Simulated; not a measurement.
**Gd$_{3}$Ni$_{6}$B$_{6}$C$_{2}$: single-point calculation (part 2 of 2)**

Gd$_{3}$Ni$_{6}$B$_{6}$C$_{2}$ (defect cell, 17 atoms in the cell); DFT, PBE, plane waves, PAW, spin-polarised; cutoff 420 eV, 3×3×3 k-mesh, Gaussian smearing of 0.05 eV, collinear spins. The structure derives from a Materials Project entry. The settings are looser than a standard set-up, so the numbers are not reference values.

Geometry of the input (Å; fractional positions):
```
3.5838  3.5838  0.0000
1.7919  1.7919  -5.1553
-3.5838  7.1675  0.0000
B  0.3416  0.3173  0.0002
B  0.6888  0.2892  0.3341
B  0.0226  0.2892  0.6664
B  0.6588  0.6829  0.0002
B  0.9778  0.7111  0.3341
B  0.3117  0.7111  0.6664
C  0.8321  0.0001  0.3365
C  0.1683  0.0001  0.6640
Gd 0.0002  0.0001  0.0002
Gd 0.3359  0.0001  0.3288
Gd 0.6645  0.0001  0.6716
Ni 0.4179  0.5001  0.1649
Ni 0.7502  0.5001  0.5002
Ni 0.0826  0.5001  0.8355
Ni 0.5826  0.5001  0.8355
Ni 0.9179  0.5001  0.1649
Ni 0.2502  0.5001  0.5002
```

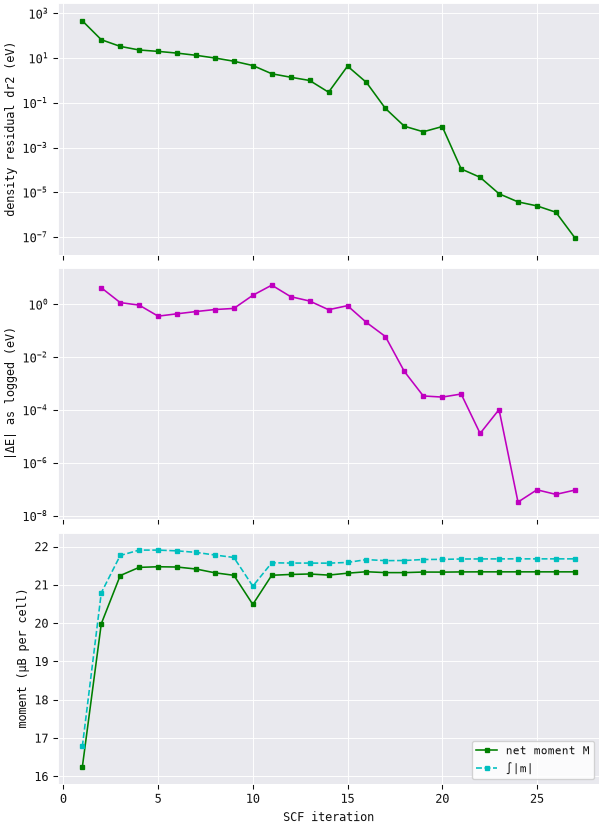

**Figure 1.** Convergence of the self-consistent field: density residual dr2, size of the energy change and magnetic moment against the SCF iteration. The residual comes down, with one marked jump up, by a factor of about 15, at step 15. The net moment goes from 16.2 to 21.3 μB per cell.

```
SCF converged after 27 iterations
Magnetization: 21.3391 μB (104.6695 up, 83.3305 down)
Absolute magnetization: 21.6794 μB (∫|ρ↑−ρ↓|, with the PAW one-centre terms)
Spin contamination: 0.1351 ħ² per cell (⟨S²⟩ above its minimum at these occupations)
Per-site moments (μB) at R_I (Å): [(-0.012212108395048936, 0.8313174556968261), (-0.0036084094649724697, 0.6147463480501039), (-0.003608409464972638, 0.6147463480501039), (-0.012214037008371844, 0.8313126177931979), (-0.0036095039091886627, 0.614762955024297), (-0.0036095039091886935, 0.6147629550242971), (-0.02158504614364221, 0.6147463480501039), (-0.02158504614364232, 0.6147463480501039), (6.8798693466192535, 1.05444360350242), (6.8587006796958, 1.0455961423491582), (6.858700679695799, 1.045596142349158), (0.029979126358760246, 0.8313126177931989), (0.05775887958293971, 0.8636403663249989), (0.029979126358760124, 0.8313126177931979), (0.029979126358759964, 0.8313126177931989), (0.02997912635876026, 0.8313126177931981), (0.05775887958294032, 0.8636403663249991)]
Free energy (F): -64480.504057 eV
Harris-Foulkes:  -64480.504057 eV  (|F-HF|=9.07e-8)
Internal energy: -64480.491051 eV  (E = F + TS)
E sigma→0 (E₀):  -64480.497554 eV
Entropy (-TS):   -0.013005 eV (-0.765 meV/atom)
Fermi energy:    15.146033 eV
--- Per-component energies (eV) ---
  E_band       = -1803.476823
  E_kinetic    = 3377.955782
  E_local      = -32241.040883  (includes V_loc(G=0)·N_el)
  E_nonlocal   = 4784.795791
  E_hartree    = 13760.091593
  E_xc         = -1505.551106
  E_vxc        = -1773.670768  (∫ρ·V_xc dr)
  E_paw        = -29784.083266  (= ΣΔE_a)
  E_vpaw       = -3471.731589  (= ΣTr[D̂ρ^β])
  E_aug_tail   = 0.003153  (compensation charges beyond the density's cutoff)
  E_ewald      = -22872.662115
  E_smearing   = -0.013005  (= −TS)
  E_closure    = 0.000000  (closes the sum)
  Σ components = -64480.504057   (vs F -64480.504057, Δ=0.00e0)
--- Forces (eV/Å), atoms counted from 1 ---
  atom   1  B      0.00000000     0.00000000    -0.07322973
  atom   2  B      0.02530462    -0.02530462     0.00879762
  atom   3  B     -0.02530462     0.02530462     0.00879762
  atom   4  B     -0.00000000    -0.00000000     0.07313974
  atom   5  B      0.02506148    -0.02506148    -0.00981088
  atom   6  B     -0.02506148     0.02506148    -0.00981088
  atom   7  C     -0.00547295     0.00547295     0.00074023
  atom   8  C      0.00547295    -0.00547295     0.00074023
  atom   9  Gd     0.00000000     0.00000000    -0.00003414
  atom  10  Gd     0.01151376    -0.01151376    -0.00061296
  atom  11  Gd    -0.01151376     0.01151376    -0.00061296
  atom  12  Ni     0.01960177    -0.01951029     0.00030683
  atom  13  Ni    -0.00000000    -0.00000000     0.00033435
  atom  14  Ni    -0.01960177     0.01951029     0.00030683
  atom  15  Ni    -0.01951029     0.01960177     0.00030683
  atom  16  Ni     0.01951029    -0.01960177     0.00030683
  atom  17  Ni    -0.00000000    -0.00000000     0.00033435
  max |Σ_I F_I| component: 9.51e-8 eV/Å
--- Band table (eV; the first three rows and the last of 16) ---
  k-point 0 ↑: bands = ["-88.6594", "-88.6540", "-88.6504", "-88.6452", "-88.4261", "-88.4171", "-49.1609", "-49.1540", "-49.1193", "-49.1130", "-49.1086", "-49.0955", "-49.0353", "-49.0298", "-48.9403", "-48.9351", "-48.9202", "-48.9171", "-48.9123", "-48.8555", "-48.8471", "-48.8234", "-48.7332", "-48.7239", "-29.7452", "-29.6022", "-29.5830", "-7.3805", "-7.3360", "-7.2517", "-7.2478", "-7.1611", "-7.0449", "-7.0104", "-6.9900", "-6.9686", "1.7788", "2.3862", "5.6014", "6.5074", "6.5304", "7.5370", "8.1291", "8.2752", "9.4409", "10.0131", "10.1468", "10.2253", "10.2273", "10.4631", "10.6128", "10.6928", "10.7247", "10.7404", "10.7526", "10.7623", "10.7629", "10.7636", "10.7703", "10.7966", "10.8102", "10.8563", "10.8690", "10.8883", "10.8885", "10.8950", "10.8984", "10.9294", "10.9394", "10.9443", "11.0140", "11.1467", "11.1527", "11.3360", "11.3395", "11.4925", "11.7930", "11.9513", "12.0414", "12.0608", "12.1426", "12.1517", "12.4983", "12.5086", "12.5683", "12.6873", "12.7059", "12.7325", "13.1865", "13.2316", "13.2472", "13.2511", "13.3442", "13.3892", "13.4155", "13.4682", "13.5629", "13.8218", "13.8288", "13.8516", "14.1241", "14.1941", "14.2363", "14.4109", "14.4478", "14.6277", "14.9391", "14.9988", "15.1027", "16.4248", "16.7541", "17.9673", "19.0083", "19.0498", "19.0947", "19.1638", "19.5131", "19.5542", "19.6921", "19.7964", "19.9433", "20.0976", "20.2703", "20.3152", "20.3835", "20.5826", "20.6095"]
  k-point 1 ↑: bands = ["-88.6594", "-88.6540", "-88.6504", "-88.6451", "-88.4261", "-88.4171", "-49.1635", "-49.1516", "-49.1194", "-49.1129", "-49.1054", "-49.0984", "-49.0353", "-49.0298", "-48.9403", "-48.9351", "-48.9202", "-48.9171", "-48.9123", "-48.8561", "-48.8465", "-48.8234", "-48.7332", "-48.7238", "-29.7449", "-29.6040", "-29.5814", "-7.3929", "-7.3847", "-7.1861", "-7.1560", "-7.1541", "-7.0588", "-7.0351", "-7.0257", "-7.0016", "1.9326", "2.2374", "5.6173", "6.4486", "6.5951", "7.0148", "8.2827", "9.0016", "9.5496", "9.5881", "9.9380", "10.2582", "10.4845", "10.5067", "10.6337", "10.6468", "10.6766", "10.6938", "10.7372", "10.7645", "10.7734", "10.7863", "10.7900", "10.8198", "10.8590", "10.8672", "10.8739", "10.8745", "10.8933", "10.9032", "10.9061", "10.9434", "10.9650", "10.9713", "11.0751", "11.1787", "11.2165", "11.2692", "11.3079", "11.6408", "11.7706", "11.9233", "12.0106", "12.0324", "12.2202", "12.2250", "12.2761", "12.4033", "12.5079", "12.5956", "12.7142", "13.0124", "13.1082", "13.1195", "13.2409", "13.2624", "13.3381", "13.4374", "13.5310", "13.5785", "13.6088", "13.6647", "13.7052", "13.7188", "13.7278", "13.9145", "14.1499", "14.2284", "14.7854", "14.8063", "14.9342", "15.0027", "15.6660", "15.7771", "16.5343", "18.3326", "18.5245", "19.0121", "19.0324", "19.1085", "19.4344", "19.4477", "19.6929", "19.9562", "20.0344", "20.0368", "20.2483", "20.6442", "20.7172", "20.8193", "21.0422"]
  k-point 2 ↑: bands = ["-88.6594", "-88.6540", "-88.6504", "-88.6452", "-88.4261", "-88.4171", "-49.1609", "-49.1540", "-49.1193", "-49.1130", "-49.1086", "-49.0955", "-49.0353", "-49.0298", "-48.9403", "-48.9351", "-48.9202", "-48.9171", "-48.9123", "-48.8555", "-48.8471", "-48.8234", "-48.7332", "-48.7238", "-29.7451", "-29.6020", "-29.5829", "-7.3776", "-7.3384", "-7.2502", "-7.2488", "-7.1746", "-7.0514", "-7.0144", "-6.9897", "-6.9682", "1.9214", "2.4171", "5.1520", "6.1469", "6.6019", "7.9297", "8.7008", "9.0529", "9.6961", "9.9797", "10.0354", "10.0776", "10.0799", "10.4630", "10.5725", "10.5979", "10.7019", "10.7175", "10.7178", "10.7377", "10.7877", "10.8095", "10.8101", "10.8365", "10.8387", "10.8584", "10.8612", "10.8810", "10.8874", "10.8905", "10.9223", "10.9244", "10.9806", "11.0027", "11.0359", "11.0758", "11.2180", "11.2259", "11.2859", "11.5169", "11.6317", "11.7283", "11.7471", "11.8090", "11.9630", "12.2407", "12.2449", "12.3121", "12.3243", "12.5250", "12.6946", "12.6973", "12.7327", "12.8087", "13.0836", "13.1321", "13.2011", "13.4744", "13.5535", "13.7674", "13.8204", "13.8460", "13.8765", "13.9122", "14.3028", "14.4117", "14.7746", "14.8007", "14.8433", "15.0171", "15.1603", "15.5109", "15.5646", "16.6823", "16.8166", "16.8614", "17.3694", "18.0257", "18.2822", "18.6197", "19.1228", "19.2559", "19.4222", "19.6387", "19.9117", "19.9738", "20.1029", "20.3470", "20.3804", "20.8820", "21.0275"]
  k-point 7 ↓: bands = ["-88.6186", "-88.6141", "-88.6133", "-88.6088", "-88.3499", "-88.3454", "-49.1351", "-49.1271", "-49.0758", "-49.0749", "-49.0456", "-49.0394", "-49.0045", "-48.9988", "-48.9015", "-48.8963", "-48.8889", "-48.8839", "-48.8045", "-48.7929", "-48.7876", "-48.7559", "-48.6687", "-48.6640", "-26.6741", "-26.5439", "-26.5289", "-5.3706", "-5.2236", "-5.1612", "-5.0832", "-4.9575", "-4.8879", "-4.8287", "-4.6682", "-4.6636", "2.6044", "2.8327", "5.5223", "5.8447", "7.1800", "7.3431", "8.6400", "9.1881", "9.3635", "9.6136", "10.0907", "10.0968", "10.1955", "10.3446", "10.9664", "11.1029", "11.3337", "11.4145", "11.4477", "11.5425", "11.5566", "11.8733", "11.9070", "12.0601", "12.0813", "12.2283", "12.3262", "12.3822", "12.4651", "12.6990", "13.1063", "13.1198", "13.1688", "13.2324", "13.2370", "13.2599", "13.2655", "13.2862", "13.3329", "13.3811", "13.4897", "13.5252", "13.6251", "13.7499", "13.9853", "14.2534", "15.0396", "15.1172", "15.4995", "15.6574", "15.7333", "15.8299", "15.8670", "15.8824", "15.8912", "15.9506", "15.9931", "15.9979", "16.0143", "16.0300", "16.0318", "16.0877", "16.0910", "16.1188", "16.1375", "16.1605", "16.1640", "16.1653", "16.3360", "16.4940", "16.5467", "16.5556", "16.9627", "17.0455", "18.3287", "18.3558", "18.6464", "18.6516", "18.7197", "18.7801", "19.0787", "19.7587", "19.7667", "19.8645", "19.8940", "20.3036", "20.3981", "20.6994", "20.8887", "21.1317", "21.2282"]
```

Results in brief

```json
{"quantity": "outcome", "value": "converged"}
{"quantity": "electrons treated", "value": "188"}
{"quantity": "free energy", "value": "−64480.5041 eV"}
{"quantity": "Fermi energy", "value": "15.146 eV"}
{"quantity": "gap on the k-point mesh", "value": "none (metallic)"}
{"quantity": "net moment of the cell", "value": "21.34 μB"}
{"quantity": "integrated absolute moment", "value": "21.68 μB"}
{"quantity": "largest force (length of the vector)", "value": "0.073 eV/Å"}
{"quantity": "hardware", "value": "8 threads of Intel Xeon @ 2.50GHz (Skylake/Cascade Lake), 32 GiB of memory available, shared host"}
{"quantity": "wall time", "value": "13 s (CPU time 91 s)"}
{"quantity": "peak memory", "value": "1.4 GiB"}
```

Notes

Settings noted for this run: kpoints.mp_grid.grid set to [3, 3, 3] (from [5, 5, 5]). These settings are looser than, or depart from, a standard set-up, so the numbers are not reference values for this system. The program warns: the structure was made exactly symmetric.
